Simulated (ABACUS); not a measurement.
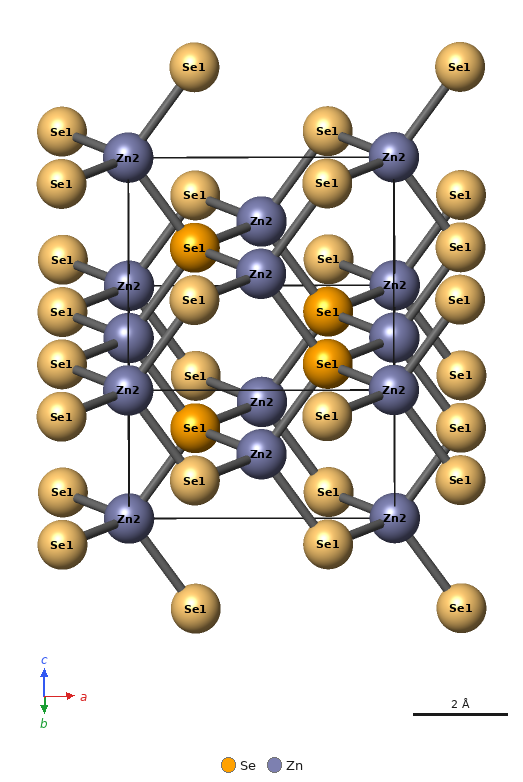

Fig. 1: The structure as given in the input (ball-and-stick view of the cell 4 times as large as that of the calculation, set on its symmetry axes, seen at an oblique angle; neighbours outside the cell are drawn fainter; atoms are numbered from 1 in the order of the input). Near neighbours in the crystal (not all of them lie inside the picture): Se has 4 Zn at 2.45 Å; Zn has 4 Se at 2.45 Å.

## Geometry relaxation, with input and output: ZnSe (part 1 of 2)

- system: ZnSe (2 atoms in the cell)
- method: Kohn-Sham DFT of a periodic cell, PBEsol, unnamed-code NC PBE, no spin polarisation (ABACUS 3.10.1)

The structure derives from an entry of the Crystallography Open Database.

The program's output
```
ABACUS v3.10.1

               Atomic-orbital Based Ab-initio Computation at UStc

 ------------------------------------------------------------------------------------

 READING GENERAL INFORMATION
                           global_out_dir = OUT.ZnSe/
                           global_in_card = INPUT
                               pseudo_dir = ./
                              orbital_dir =
                                    DSIZE = 4
                                    GSIZE = 1

 READING UNITCELL INFORMATION
                                    ntype = 2
                  lattice constant (Bohr) = 1.88973
              lattice constant (Angstrom) = 1

 READING ATOM TYPE 1
                               atom label = Se
                      L=0, number of zeta = 1
                      L=1, number of zeta = 1
                      L=2, number of zeta = 1
             number of atom for this type = 1

 READING ATOM TYPE 2
                               atom label = Zn
                      L=0, number of zeta = 1
                      L=1, number of zeta = 1
                      L=2, number of zeta = 1
             number of atom for this type = 1

                        TOTAL ATOM NUMBER = 2
DIRECT COORDINATES
    atom                   x                   y                   z     mag                  vx                  vy                  vz
taud_Se1            0.2500000000        0.2500000000        0.2500000000  0.0000        0.0000000000        0.0000000000        0.0000000000
taud_Zn1            0.0000000000        0.0000000000        0.0000000000  0.0000        0.0000000000        0.0000000000        0.0000000000

                          Volume (Bohr^3) = 300.426
                             Volume (A^3) = 44.5185

 Lattice vectors: (Cartesian coordinate: in unit of a_0)
                   -0              +2.813              +2.813
               +2.813                  -0              +2.813
               +2.813              +2.813                  -0
 Reciprocal vectors: (Cartesian coordinate: in unit of 2 pi/a_0)
            -0.177746           +0.177746           +0.177746
            +0.177746           -0.177746           +0.177746
            +0.177746           +0.177746           -0.177746
 The esolver type has been set to : ksdft_pw

                PAO radial cut off (Bohr) = 10

 Read in pseudopotential file is Se.upf
                     pseudopotential type = NC
          exchange-correlation functional = PBE
                 nonlocal core correction = 1
                        valence electrons = 16
                                     lmax = 2
                           number of zeta = 3
                     number of projectors = 6
                           L of projector = 0
                           L of projector = 0
                           L of projector = 1
                           L of projector = 1
                           L of projector = 2
                           L of projector = 2
 XC functional updated to : pbesol
          exchange-correlation functional = PBESOL
                PAO radial cut off (Bohr) = 10

 Read in pseudopotential file is Zn.upf
                     pseudopotential type = NC
          exchange-correlation functional = PBE
                 nonlocal core correction = 1
                        valence electrons = 20
                                     lmax = 3
                           number of zeta = 4
                     number of projectors = 7
                           L of projector = 0
                           L of projector = 0
                           L of projector = 1
                           L of projector = 1
                           L of projector = 2
                           L of projector = 2
                           L of projector = 3
 XC functional updated to : pbesol
          exchange-correlation functional = PBESOL
     initial pseudo atomic orbital number = 19

 SETUP THE ELECTRONS NUMBER
            electron number of element Se = 16
      total electron number of element Se = 16
            electron number of element Zn = 20
      total electron number of element Zn = 20
            AUTOSET number of electrons:  = 36
                           occupied bands = 18
                                   NBANDS = 22
                                   NLOCAL = 18

%%%%%%%%%%%%%%%%%%%%%%%%%%%%%%%%%%%%%%%%%%%%%%%%%%%%%%%%%%%%%%%%%%%%%%%%%%%%%%%%%%%%%%%%%%%%%%%%%%%%%%%%%%
 Warning: the number of valence electrons in pseudopotential > 6 for Se: [Ar] 3d10 4s2 4p4
 Warning: the number of valence electrons in pseudopotential > 12 for Zn: [Ar] 3d10 4s2
 Pseudopotentials with additional electrons can yield (more) accurate outcomes, but may be less efficient.
 If you're confident that your chosen pseudopotential is appropriate, you can safely ignore this warning.
%%%%%%%%%%%%%%%%%%%%%%%%%%%%%%%%%%%%%%%%%%%%%%%%%%%%%%%%%%%%%%%%%%%%%%%%%%%%%%%%%%%%%%%%%%%%%%%%%%%%%%%%%%

 SETUP THE PLANE WAVE BASIS
 energy cutoff for charge/potential (unit:Ry) = 348
            fft grid for charge/potential = [ 45, 45, 45 ]
                        fft grid division = [ 1, 1, 1 ]
        big fft grid for charge/potential = [ 45, 45, 45 ]
                                     nbxx = 91125
                                     nrxx = 91125

 SETUP PLANE WAVES FOR CHARGE/POTENTIAL
                    number of plane waves = 33079
                         number of sticks = 1369

 PARALLEL PW FOR CHARGE/POTENTIAL
     PROC   COLUMNS(POT)             PW
        1           1369          33079
 --------------- sum -------------------
        1           1369          33079
                            number of |g| = 335
                                  max |g| = 31.4672
                                  min |g| = 0

----------- Double Check Mixing Parameters Begin ------------
mixing_type: broyden
mixing_beta: 0.7
mixing_gg0: 1
mixing_gg0_min: 0.1
mixing_ndim: 8
----------- Double Check Mixing Parameters End ------------

 LATTICE VECTORS: (CARTESIAN COORDINATE: IN UNIT OF A0)
                   -0              +2.813              +2.813
               +2.813                  -0              +2.813
               +2.813              +2.813                  -0
                       right hand lattice = 1
                                   NORM_A = 3.97819
                                   NORM_B = 3.97819
                                   NORM_C = 3.97819
                           ALPHA (DEGREE) = 60
                           BETA  (DEGREE) = 60
                           GAMMA (DEGREE) = 60

 The lattice vectors have been changed (STRU_SIMPLE.cif)

(for optimal symmetric configuration:)
                             BRAVAIS TYPE = 3
                     BRAVAIS LATTICE NAME = 03. Cubic F (face-centered)
                                    ibrav = 3
                                    IBRAV = 3
                                  BRAVAIS = FACE CENTERED CUBIC
                       LATTICE CONSTANT A = 5.62601
Original cell was already a primitive cell.
                        ROTATION MATRICES = 48
              PURE POINT GROUP OPERATIONS = 24
                   SPACE GROUP OPERATIONS = 24
                                       C2 = 3
                                       C3 = 8
                                       C4 = 0
                                       C6 = 0
                                       S1 = 6
                                       S3 = 0
                                       S4 = 6
                                       S6 = 0
                              POINT GROUP = T_d
                                       C2 = 3
                                       C3 = 8
                                       C4 = 0
                                       C6 = 0
                                       S1 = 6
                                       S3 = 0
                                       S4 = 6
                                       S6 = 0
               POINT GROUP IN SPACE GROUP = T_d

 SETUP K-POINTS
                                    nspin = 1
                   Input type of k points = Monkhorst-Pack(Gamma)
                                   nkstot = 216
                       right hand lattice = 1
(for reciprocal lattice: )
                             BRAVAIS TYPE = 2
                     BRAVAIS LATTICE NAME = 02. Cubic I (body-centered)
                                    ibrav = 2
                       right hand lattice = 1
(for k-lattice: )
                             BRAVAIS TYPE = 2
                     BRAVAIS LATTICE NAME = 02. Cubic I (body-centered)
                                    ibrav = 2
                       right hand lattice = 1
                        ROTATION MATRICES = 48
                               nkstot_ibz = 16
K-POINTS REDUCTION ACCORDING TO SYMMETRY
     IBZ    DIRECT_X    DIRECT_Y    DIRECT_Z  WEIGHT  ibz2bz
       1  0.00000000  0.00000000  0.00000000  0.0046       0
       2  0.16666667  0.16666667  0.16666667  0.0370       1
       3  0.33333333  0.33333333  0.33333333  0.0370       2
       4  0.50000000  0.50000000  0.50000000  0.0185       3
       5  0.16666667  0.16666667  0.00000000  0.0278       7
       6  0.33333333  0.33333333  0.16666667  0.1111       8
       7  0.50000000  0.50000000  0.33333333  0.1111       9
       8  0.50000000  0.33333333  0.33333333  0.1111      10
       9  0.33333333  0.16666667  0.16666667  0.0556      11
      10  0.33333333  0.33333333  0.00000000  0.0278      14
      11  0.50000000  0.50000000  0.16666667  0.1111      15
      12 -0.33333333  0.33333333  0.33333333  0.0556      16
      13  0.50000000  0.50000000  0.00000000  0.0139      21
      14  0.50000000  0.33333333  0.16666667  0.1111      51
      15  0.50000000  0.33333333 -0.33333333  0.1111      52
      16  0.50000000  0.33333333 -0.16666667  0.0556      58

                               nkstot now = 16
[... K-POINTS DIRECT COORDINATES: 16 rows ...]

           k-point number in this process = 4
       minimum distributed K point number = 4
[... stars of the k points ...]

[... K-POINTS CARTESIAN COORDINATES: 4 rows ...]

[... K-POINTS DIRECT COORDINATES: 4 rows ...]

 SETUP PLANE WAVES FOR WAVE FUNCTIONS
     energy cutoff for wavefunc (unit:Ry) = 87
              fft grid for wave functions = [ 45, 45, 45 ]
                    number of plane waves = 4909
                         number of sticks = 379

 PARALLEL PW FOR WAVE FUNCTIONS
     PROC   COLUMNS(POT)             PW
        1            379           4909
 --------------- sum -------------------
        1            379           4909

 SETUP NONLOCAL PSEUDOPOTENTIALS IN PLANE WAVE BASIS
 Se non-local projectors:
 projector 1 L=0
 projector 2 L=0
 projector 3 L=1
 projector 4 L=1
 projector 5 L=2
 projector 6 L=2
 Zn non-local projectors:
 projector 1 L=0
 projector 2 L=0
 projector 3 L=1
 projector 4 L=1
 projector 5 L=2
 projector 6 L=2
 projector 7 L=3
      TOTAL NUMBER OF NONLOCAL PROJECTORS = 43

 Init Non-Local PseudoPotential table :
 Init Non-Local-Pseudopotential done.

                                     npwx = 4140

 Make real space PAO into reciprocal space.
       max mesh points in Pseudopotential = 1001
     dq(describe PAO in reciprocal space) = 0.01
                                    max q = 1124

 number of pseudo atomic orbitals for Se is 3
WARNING: norm of atomic wavefunction # 3 of atomic type Se is 0.999991, renormalized

 number of pseudo atomic orbitals for Zn is 4
WARNING: norm of atomic wavefunction # 4 of atomic type Zn is 0.999966, renormalized

 -------------------------------------------
 SELF-CONSISTENT
 -------------------------------------------
                                 init_chg = atomic

 PW ALGORITHM --------------- ION=   1  ELEC=   1--------------------------------

 Notice: Threshold on eigenvalues was too large.
 hsover_error=0.36 > DRHO=0.0750663
 Origin diag ethr = 0.01
 New diag ethr = 0.000208518

 Density error is 0.0771969783866
                          Error Threshold = 0.000208517586431
----------------------------------------------------------
     Energy           Rydberg                 eV
----------------------------------------------------------
 E_KohnSham     -659.6552879546      -8975.0706320128
 E_Harris       -662.6021423782      -9015.1646433508
 E_Fermi        0.6667897475         9.0721399341
----------------------------------------------------------

 PW ALGORITHM --------------- ION=   1  ELEC=   2--------------------------------

 Density error is 0.0198238725599
                          Error Threshold = 0.000214436051074
----------------------------------------------------------
     Energy           Rydberg                 eV
----------------------------------------------------------
 E_KohnSham     -659.6759494304      -8975.3517458129
 E_Harris       -657.4134302465      -8944.5685930777
 E_Fermi        0.6767071413         9.2070729984
----------------------------------------------------------

 PW ALGORITHM --------------- ION=   1  ELEC=   3--------------------------------

 Density error is 0.000531024112748
                          Error Threshold = 5.50663126663e-05
----------------------------------------------------------
     Energy           Rydberg                 eV
----------------------------------------------------------
 E_KohnSham     -659.6805983871      -8975.4149981142
 E_Harris       -659.9578314166      -8979.1869469895
 E_Fermi        0.6783451999         9.2293599291
----------------------------------------------------------

 PW ALGORITHM --------------- ION=   1  ELEC=   4--------------------------------

 Density error is 2.42999251213e-05
                          Error Threshold = 1.47506697986e-06
----------------------------------------------------------
     Energy           Rydberg                 eV
----------------------------------------------------------
 E_KohnSham     -659.6806959703      -8975.4163258017
 E_Harris       -659.6239444595      -8974.6441818846
 E_Fermi        0.6786369674         9.2333296302
----------------------------------------------------------

 PW ALGORITHM --------------- ION=   1  ELEC=   5--------------------------------

 Density error is 1.51973663931e-06
                          Error Threshold = 6.74997920035e-08
----------------------------------------------------------
     Energy           Rydberg                 eV
----------------------------------------------------------
 E_KohnSham     -659.6807001564      -8975.4163827566
 E_Harris       -659.6726104923      -8975.3063172294
 E_Fermi        0.6793809647         9.2434522332
----------------------------------------------------------

 PW ALGORITHM --------------- ION=   1  ELEC=   6--------------------------------

 Density error is 7.33680036999e-08
                          Error Threshold = 4.22149066475e-09
----------------------------------------------------------
     Energy           Rydberg                 eV
----------------------------------------------------------
 E_KohnSham     -659.6807005368      -8975.4163879320
 E_Harris       -659.6796957724      -8975.4027174110
 E_Fermi        0.6795368899         9.2455737039
----------------------------------------------------------

 PW ALGORITHM --------------- ION=   1  ELEC=   7--------------------------------

 Density error is 6.99884295171e-09
                          Error Threshold = 2.03800010277e-10
----------------------------------------------------------
     Energy           Rydberg                 eV
----------------------------------------------------------
 E_KohnSham     -659.6807005620      -8975.4163882744
 E_KS(sigma->0) -659.6807005585      -8975.4163882280
 E_Harris       -659.6800578695      -8975.4076439950
 E_band         -72.6378938213       -988.2892466882
 E_one_elec     -483.7473487162      -6581.7203349333
 E_Hartree      247.6477871339       3369.4210021119
 E_xc           -92.4077398398       -1257.2718011225
 E_Ewald        -331.1733991331      -4505.8452542378
 E_entropy(-TS) -0.0000000068        -0.0000000927
 E_descf        0.0000000000         0.0000000000
 E_exx          0.0000000000         0.0000000000
 E_Fermi        0.6795602132         9.2458910338
----------------------------------------------------------
```
